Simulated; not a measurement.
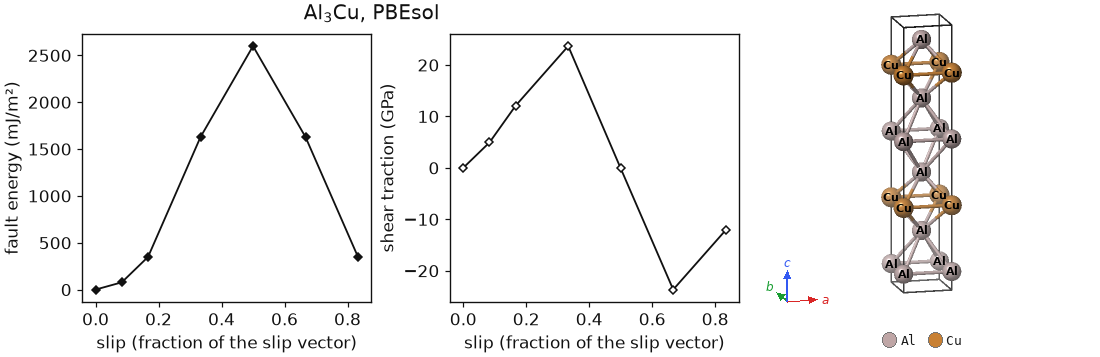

**Figure.** Fault energy and shear traction against slip for Al₃Cu, space group P4/mmm (No. 123). The cell is drawn beside the plot.

The points at slip 0.6667 and 0.8333 follow from computed ones by symmetry.

The highest fault energy among the points, a lower bound to the barrier to rigid slip along this vector, is 2600 mJ/m² at slip 0.5; no local minimum, hence no metastable fault, shows among the points. The shear traction goes from 0.00 GPa at slip 0.0000 to −12.11 GPa at 0.8333, not monotonically, with a high of 23.67 GPa at 0.3333 and a low of −23.67 GPa at 0.6667.

How it was computed, with an electronic-structure code: rigid slide of a crystal across a plane by tilting cell vector c, one fault a cell, unrelaxed, by plane-wave density functional theory with PAW datasets, free energies less that of the undisturbed cell; scalar-relativistic. Level: PBEsol, no spin polarisation.

- wave cutoff: 420 eV
- k mesh: 17×17×3
- occupations: Gaussian
- smearing width: 0.15 eV
- k shift: (0, 0, 0) (mesh steps)
- start: relaxed
- height of the cut: 0 (fraction of cell vector c)
- slip vector: (1, -1) (multiples of cell vectors a and b)

The given structure:
```
CELL_PARAMETERS angstrom
-2.77968 0.00000 0.00000
0.00000 -2.77968 0.00000
0.00000 0.00000 15.20591
ATOMIC_POSITIONS crystal
Al 0.00000 0.00000 0.06985
Al 0.00000 0.00000 0.56985
Al 0.50000 0.50000 0.93019
Al 0.50000 0.50000 0.43019
Al 0.50000 0.50000 0.20951
Al 0.50000 0.50000 0.70951
Cu 0.00000 0.00000 0.81985
Cu 0.00000 0.00000 0.31985
```

Run times: 5 of the runs behind this (PBEsol single point; inputs of 8 atoms) took 14 to 74 s of wall time each (median 48 s), on 2 threads of Arm Neoverse V2. Launch command: `dft run input.yaml --threads 2 --pin off --max-ram 5120MiB --backend cpu --events-out ev --progress --plain --runs-dir out`. The hosts were shared, so the times are rough. The program was a development build.
